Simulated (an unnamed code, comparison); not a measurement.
System: LaRu₂P₂ (ThCr2Si2-type tetragonal), space group I4/mmm (No. 139).

How it was computed, with the unnamed code: density functional and related methods for the ideal system with static nuclei, beside a published experiment.

The measurement: powder X-ray diffraction; crushed Sn-flux-grown crystals.

Settings: LDA: 420 eV, k mesh 12×12×12, own relaxed cell; PBEsol: 420 eV, k mesh 12×12×12, own relaxed cell; r2SCAN: 500 eV, k mesh 12×12×12, own relaxed cell.

Predict the lattice constant c (I4/mmm, standard setting) by several levels of theory beside the measured value. The cases: LDA; PBEsol; r2SCAN.

The measured value is 10.662 Å. Nearest: PBEsol. From nearest to farthest: PBEsol 10.60 (−0.6 %); LDA 10.50 (−1.5 %); r2SCAN 11.02 (+3.4 %) (values in Å). The measurement lies within the span of the levels.

```csv
source,lattice constant (Å)
LDA,10.50
PBEsol,10.60
r2SCAN,11.02
measured,10.66
```

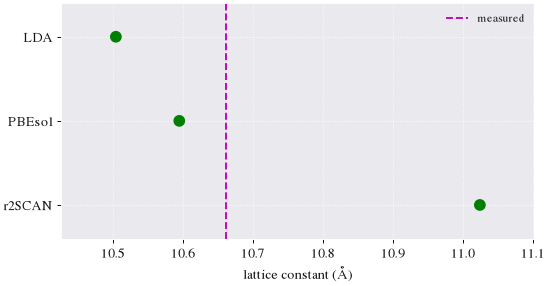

Keep in mind: about the measurement and the calculation: same tetragonal cell edge of the same phase, measured at an unstated temperature against static nuclei.

Notes kept with the whole set of runs made for this paper; some concern runs or levels that aren't shown here:
- Cells, moduli and phonons were computed without spin-orbit coupling.
- The levels differ in their occupations: smearing of 0.1 eV for LDA, PBEsol; smearing of 0.15 eV for r2SCAN.
- Plain PBE (with or without D3, U or spin-orbit coupling) is not among the levels shown.

Wall-clock times with 5 atoms in the input, where recorded: LDA single point, 2.4 s; PBEsol single point, 3.5 s; LDA cell relaxation, 96 s; PBEsol cell relaxation, 2.2 min; r2SCAN cell relaxation, 9.4 min. They ran on 2 threads of various AMD EPYC, Arm Neoverse and Intel Xeon processors. Each time covers all that its run computed. The hosts were shared, and the unnamed code was a development build.
